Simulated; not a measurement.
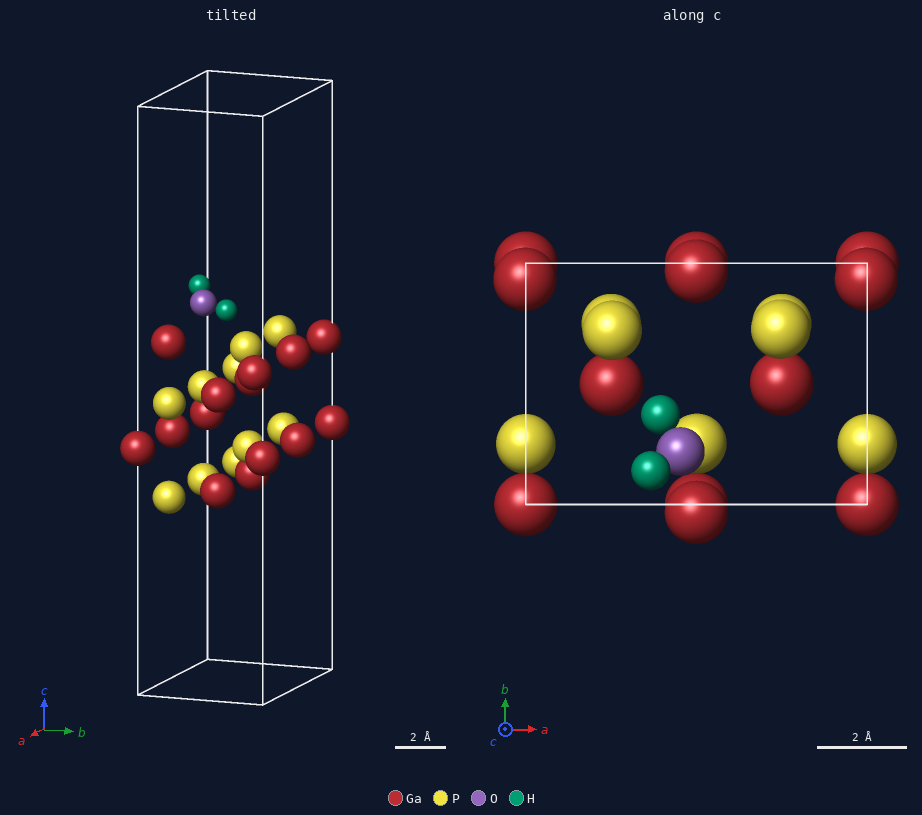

Structure drawing (spheres-only), viewed slightly off an axis and along the c axis. Atoms at the boundary of the simulation cell (the box) are drawn once for each face, edge or corner they touch.

The formula is Ga$_{8}$P$_{8}$H$_{2}$O. Cell content: 8 Ga, 8 P, 2 H, 1 O, that is 1 formula unit. Each O atom is coordinated by two H and one Ga in a trigonal pyramidal arrangement (about 1.0 Å to H, 2.2 Å to Ga). Each H has one O at about 1.0 Å.

Provenance: a structure based on an entry of the Crystallography Open Database, from which, or from its relaxed cell, a slab was cut and an adsorbate added. The atoms were relaxed in a fixed cell with the program, DFT PBE+D3(BJ), scalar-relativistic, plane waves, PAW, but for eight held in place.

Some atoms or directions were held in place while the rest relaxed, and force components of up to 1.4 eV/Å remain.

Run time: the PBE+D3(BJ) relaxation behind this (19 atoms in its input) took 12 min (wall time) on 4 threads of Arm Neoverse V2, with a peak memory of 1.9 GiB. The host was shared, so the time is rough. The program was a development build.
